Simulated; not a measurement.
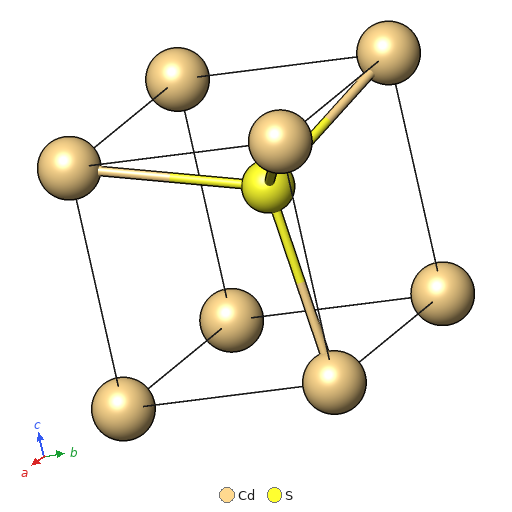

System: CdS, space group F-43m (No. 216). The picture shows the cell.

Structure:
```yaml
crystal:
  lattice:
    - [0.00000, 2.91000, 2.91000]
    - [2.91000, 0.00000, 2.91000]
    - [2.91000, 2.91000, 0.00000]
  atoms:
    - { symbol: Cd, position: [0.00000, 0.00000, 0.00000] }
    - { symbol: S, position: [0.75000, 0.75000, 0.75000] }
```

Calculation: all atoms of one element of a crystal moved along a line, all else fixed, by plane-wave density functional theory with PAW datasets, free energies less that of the undisturbed cell, pressure positive in compression; scalar-relativistic. Level: PBE, no spin polarisation.

```tsv
setting	value
wave cutoff	420 eV
k mesh	8×8×8
occupations	Gaussian
smearing width	0.05 eV
k shift	(0, 0, 0) (mesh steps)
start	as given
moved element	Cd
direction	(0, 1, 0) (Cartesian unit vector)
```

The points at displacement −0.15, −0.05, 0.1 and 0.2 follow from computed ones by symmetry.

What does the calculation give for the energy change, force along the direction (sum over moved atoms) and pressure against displacement? The displacement takes the values −0.200, −0.150, −0.100, −0.050, 0.000, 0.025, 0.050, 0.075, 0.100, 0.125, 0.150, 0.175, 0.200 Å.

The energy rises on both sides of the starting structure, which is therefore the lowest of these points. The energy change is 0.1030 eV/cell at displacement −0.200 Å and 0.1030 eV/cell at 0.200 Å; the lowest computed point is at displacement 0.000 Å (0.0000 eV/cell). The force along the direction (sum over moved atoms) falls from 1.02 eV/Å at displacement −0.200 Å to −1.02 eV/Å at 0.200 Å, and changes sign near 0.000 Å. The pressure goes from 4.270 GPa at displacement −0.200 Å to 4.270 GPa at 0.200 Å, not monotonically, with a low of 3.297 GPa at 0.000 Å. The harmonic force constant k (E = k x²/2 near the start) is 5.23 eV/Å².

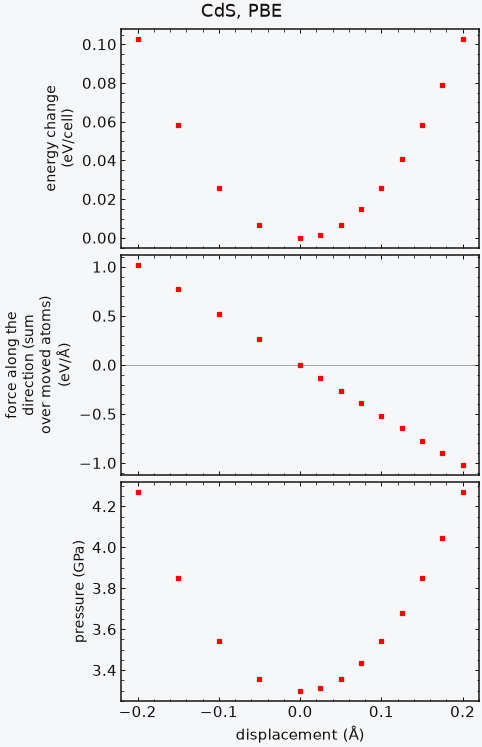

Limits of the calculation: reference crystal is not relaxed.

Cost: 9 of the runs behind this (PBE single point; inputs of 2 atoms) needed 2.9 to 6.7 s of wall time each (median 6 s), on one thread of Arm Neoverse V1. Launch command: `dft run input.yaml --threads 1 --pin off --max-ram 2560MiB --backend cpu --events-out ev --progress --plain --runs-dir out`. The hosts were shared, so the times are rough. The program was a development build.
